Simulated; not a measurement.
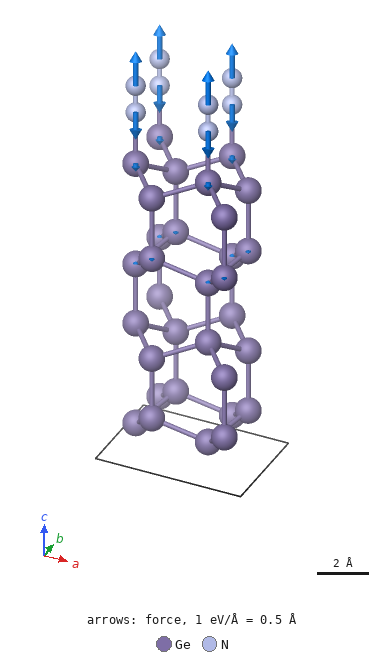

Starting geometry of a slab of composition Ge₄N (cut from the P6_3/mmc phase) with the computed forces as blue arrows. A ball-and-stick model of the 2 × 2 repeat of the cell, outlined in the plane, without the vacuum, seen slightly off an axis.

Case: N2 put at a top Ge site. The slab is the (0 0 1) face of Ge with N2 on it. 4 atoms are held fixed.

These are results of DFT PBEsol, scalar-relativistic, plane waves, PAW, not measurements.

Input
```yaml
crystal:
  lattice:
    - [3.9969678639, 0.0, 0.0]
    - [-1.9984839319, 3.4614757082, 0.0]
    - [0.0, 0.0, 30.8245268541]
  atoms:
    - { symbol: Ge, position: [0.3333333333, 0.6666666667, 0.2757544354] }
    - { symbol: Ge, position: [0.6666666667, 0.3333333333, 0.3026803687] }
    - { symbol: Ge, position: [0.6666666667, 0.3333333333, 0.3827530791] }
    - { symbol: Ge, position: [0.3333333333, 0.6666666667, 0.4096790125] }
    - { symbol: Ge, position: [0.3333333333, 0.6666666667, 0.489235255] }
    - { symbol: Ge, position: [0.6666666667, 0.3333333333, 0.5168008872] }
    - { symbol: Ge, position: [0.6666666667, 0.3333333333, 0.5978940628] }
    - { symbol: Ge, position: [0.3333333333, 0.6666666667, 0.6239296009] }
    - { symbol: "N", position: [0.3333333333, 0.6666666667, 0.6927060013] }
    - { symbol: "N", position: [0.3333333333, 0.6666666667, 0.7283918694] }
basis:
  ecutwfc: 420
kpoints:
  mp_grid: { grid: [9, 9, 1] }
hamiltonian:
  xc: pbesol
scf:
  occupations: { method: gaussian, width: 0.1 }
output:
  forces: true
  eigenvalues: true
  write_density: true
  write_potential: true
  elf: true
  volumetric_format: npy
relax:
  adjacent_minimum: "off"
  f_tol: 0.03
  max_steps: 70
  constraints: [{ sites: [0, 1, 2, 3] }]
efield:
  axis: 3
  dipole_correction: true
  ramp_width: 0.04
```

Run as
```bash
dft run input.yaml --threads 2 --pin off --max-ram 5120MiB --backend cpu --events-out ev --progress --plain --runs-dir out
```

> Is this structure relaxed? If not, where do the atoms go?

It isn't relaxed: the largest force vector, on N10, is 2.86 eV/Å. The final displacements have little in common with the starting forces (cosine between the two patterns 0.11). The largest moves, 2.26 Å, are those of N9 and N10. N10 goes along the normal (+c). Largest moves by element: N 2.26 Å, Ge 0.01 Å. The cell doesn't change. Among the contacts that change: Ge8–N9 2.120 → 4.385 Å. Near contacts open: Ge8–N9 (2.12 → 4.38 Å). The energy falls by 0.867 eV per cell of the calculation in 14 geometry steps. Largest force component left free by the constraints: 2.9 eV/Å at the start, 0.0015 eV/Å at the end. The run took 5.9 min on 2 threads of Intel(R) Xeon(R) Platinum 8259CL CPU @ 2.50GHz (Skylake/Cascade Lake), on a shared host, peak memory 0.94 GiB.

Limits of the set-up: the periodic images lie only 4.0 Å apart, so the values are limited by the cell's size.
